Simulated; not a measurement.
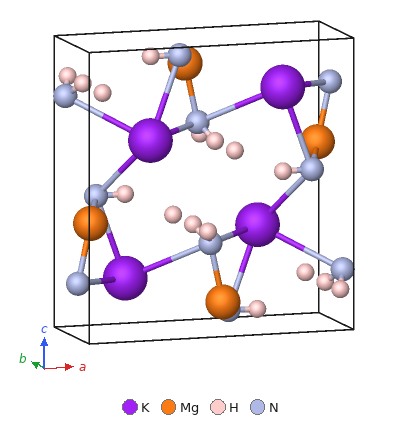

The image is a ball-and-stick drawing of a crystal, viewed slightly off an axis. The conventional unit cell is outlined; an atom on or near a face, edge or corner is repeated at each equivalent position.

The lattice constants are a = 9.35 Å, b = 3.66 Å, c = 9.89 Å, α = 90.00°, β = 90.00°, γ = 90.00°.

A stick is drawn for H–N up to 1.32 Å, K–N up to 3.56 Å, Mg–N up to 2.62 Å (cut-off distances).

The composition is KMgH₃N₂.

Q: Describe the environment of the H atoms.

A: One N at about 1.0 Å.

Q: Describe the connectivity.

A: With all bonds counted the structure is a three-dimensional framework. Leaving out the bonds to K, what remains is MgH3N2 chains along [010].

Origin of the cell: a measured structure from the Crystallography Open Database. The atoms were relaxed in a fixed cell with the program, DFT, r2SCAN, plane-wave PAW, scalar-relativistic.

Timing: the run behind this (28 atoms in its input) needed 4 min of wall time on 2 threads of Arm Neoverse V2, with a peak memory of 1.9 GiB. The host was shared with other jobs. The program was a development build.
